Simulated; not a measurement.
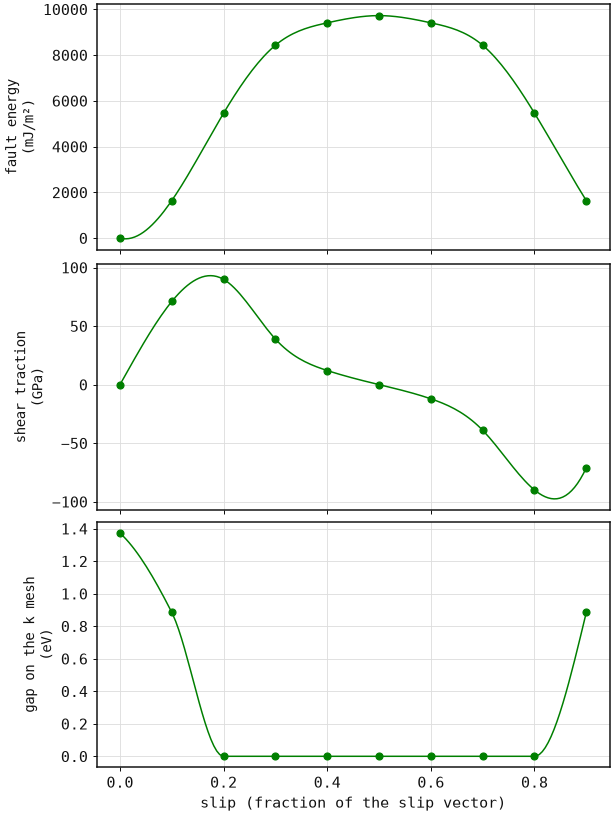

Fault energy, shear traction and gap on the k mesh against slip for SiC, space group F-43m (No. 216).

The points at slip 0.6, 0.7, 0.8 and 0.9 follow from computed ones by symmetry.

The highest fault energy among the points, a lower bound to the barrier to rigid slip along this vector, is 9720 mJ/m² at slip 0.5; no local minimum, hence no metastable fault, shows among the points. The shear traction goes from 0 GPa at slip 0.0 to −71 GPa at 0.9, not monotonically, with a high of 90 GPa at 0.2 and a low of −90 GPa at 0.8. The gap on the k mesh is closed at 7 of the 10 points and is largest, 1.373 eV, at 0.0. The spacing at cut is 1.55 Å.

Computed with an electronic-structure code: rigid slide of a crystal across a plane by tilting cell vector c, one fault a cell, unrelaxed, by plane-wave density functional theory with PAW datasets, free energies less that of the undisturbed cell; scalar-relativistic. Level: PBE, no spin polarisation.

- wave cutoff: 420 eV
- k mesh: 6×9×3
- occupations: Gaussian
- smearing width: 0.05 eV
- k shift: (0, 0, 0) (mesh steps)
- start: relaxed
- height of the cut: 0 (fraction of cell vector c)
- slip vector: (1, 0) (multiples of cell vectors a and b)

Starting cell:
```
CELL_PARAMETERS angstrom
4.37973 0.00000 0.00000
0.00000 2.18986 -2.18986
0.00000 6.56959 6.56959
ATOMIC_POSITIONS crystal
Si 0.00000 0.00000 0.24998
Si 0.50000 0.50000 0.41665
Si 0.00000 0.00000 0.58332
Si 0.50000 0.50000 0.74998
Si 0.00000 0.00000 0.91665
Si 0.50000 0.50000 0.08332
C 0.75000 0.00000 0.41665
C 0.25000 0.50000 0.58332
C 0.75000 0.00000 0.74998
C 0.25000 0.50000 0.91665
C 0.75000 0.00000 0.08332
C 0.25000 0.50000 0.24998
```

Limits of the calculation: gap closes along the scan on a mesh chosen for the insulator; odd k mesh can miss points on the zone edge.

Run times: 6 of the runs behind this (PBE single point; inputs of 12 atoms) needed 3.7 to 7.2 s of wall time each (median 5 s), on 2 threads of Intel Xeon 6975P-C (Granite Rapids). Launch command: `dft run input.yaml --threads 2 --pin off --max-ram 5120MiB --backend cpu --events-out ev --progress --plain --runs-dir out`. The hosts were shared, and the program was a development build.
